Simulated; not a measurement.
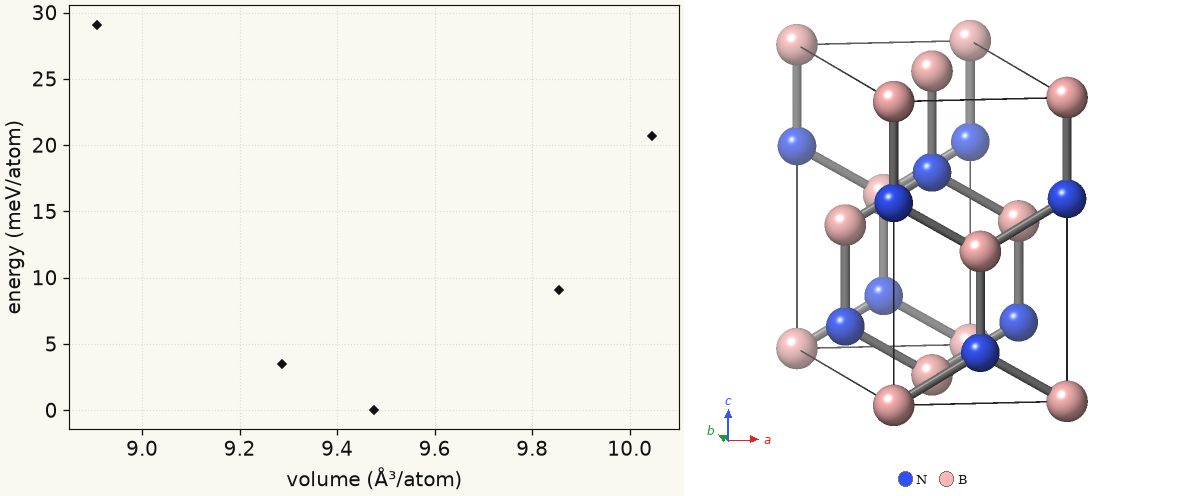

The picture above shows the energy against volume for BN, space group Fmm2 (No. 42). The conventional cell is drawn beside the plot.

The given structure:
```cif
data_structure
_symmetry_space_group_name_H-M 'P 1'
_symmetry_Int_Tables_number 1
_cell_length_a 4.1121
_cell_length_b 2.5017
_cell_length_c 3.7127
_cell_angle_alpha 80.290
_cell_angle_beta 36.846
_cell_angle_gamma 62.865
_cell_volume 18.95
loop_
_atom_site_label
_atom_site_type_symbol
_atom_site_fract_x
_atom_site_fract_y
_atom_site_fract_z
_atom_site_occupancy
N1 N 0.66665 0.66665 0.33335 1
B1 B 0.00005 0.00005 0.99995 1
```

Calculation: all-electron LAPW DFT, no spin polarisation; energies at scaled volumes of the given cell, shape and fractions fixed, counted from the fit's minimum, third-order Birch-Murnaghan fit. Level: PBEsol.

k mesh 13×13×13; occupations Fermi–Dirac; smearing width 0.05 eV; potentials all electron LAPW, scalar relativistic; program settings basis error eV/atom 0.001.

The points at volume 9.10 Å³/atom and 9.67 Å³/atom are left out of the plot. What values does the calculation give there?

```tsv
volume (Å³/atom)	energy (meV/atom)
9.10	13.00
9.67	2.06
```

Caveats: the atomic fractions, and in a volume scan the shape, are frozen while scaling, which makes layered, chain and framework solids too stiff.

Run time: the PBEsol equation of state behind this (2 atoms in its input) took 6.7 min on one thread of Intel Xeon at 2.7 GHz. The host was shared, and the program was a development build.
